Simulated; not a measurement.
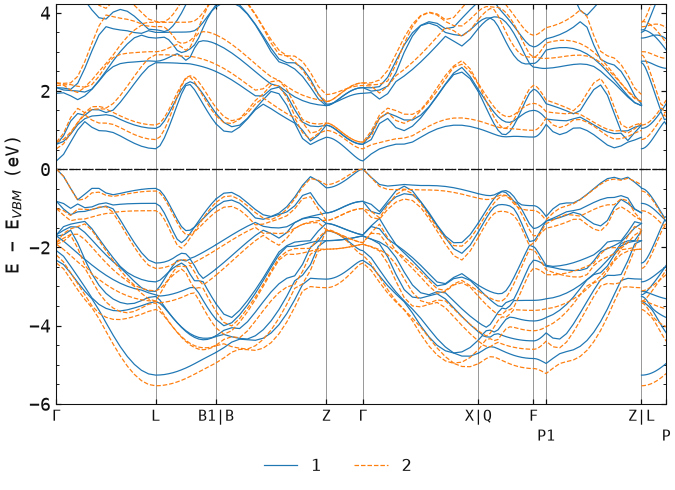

Band structures of Bi2Te3, space group R-3m, 5 atoms in the primitive cell (a = 4.386 Å, c = 30.497 Å (hexagonal axes)), by two methods on the same cell. Each is counted from its own valence-band top.

Which curve is which? The methods: r2SCAN, LDA.

Answer. 1 is LDA; 2 is r2SCAN. LDA gives a gap of 0.21 eV along the path and r2SCAN gives a gap of 0.52 eV along the path.

Settings. LDA: built-in PAW, no spin polarisation, no spin-orbit coupling, 7×7×7 k mesh, 420 eV cutoff, Fermi-Dirac smearing of 0.05 eV. r2SCAN: built-in PAW, no spin polarisation, no spin-orbit coupling, 7×7×7 k mesh, 500 eV cutoff, Fermi-Dirac smearing of 0.05 eV.

In reduced coordinates of the cell that was run, L is (0.5, 0, 0), B1 is (0.5, 0.177, −0.177), B is (0.823, 0.5, 0.177), Z is (0.5, 0.5, 0.5), X is (0.339, 0, −0.339), Q is (0.661, 0.339, 0), F is (0.5, 0.5, 0), P1 is (0.661, 0.661, 0.177) and P is (0.823, 0.339, 0.339). Spin-orbit coupling is left out, which matters for Bi and Te and can close so small a gap. The PAW data sets were made with another functional. With spin-orbit coupling the bands at Γ invert, which makes this a topological insulator.

Wall times with 5 atoms in the input: LDA band structure, 46 s; r2SCAN band structure, 72 s. They ran on 2 threads of Intel Xeon at 2.5 GHz (Skylake/Cascade Lake). Each time covers all that its run computed. The hosts were shared, so the times are rough. The program was a development build.
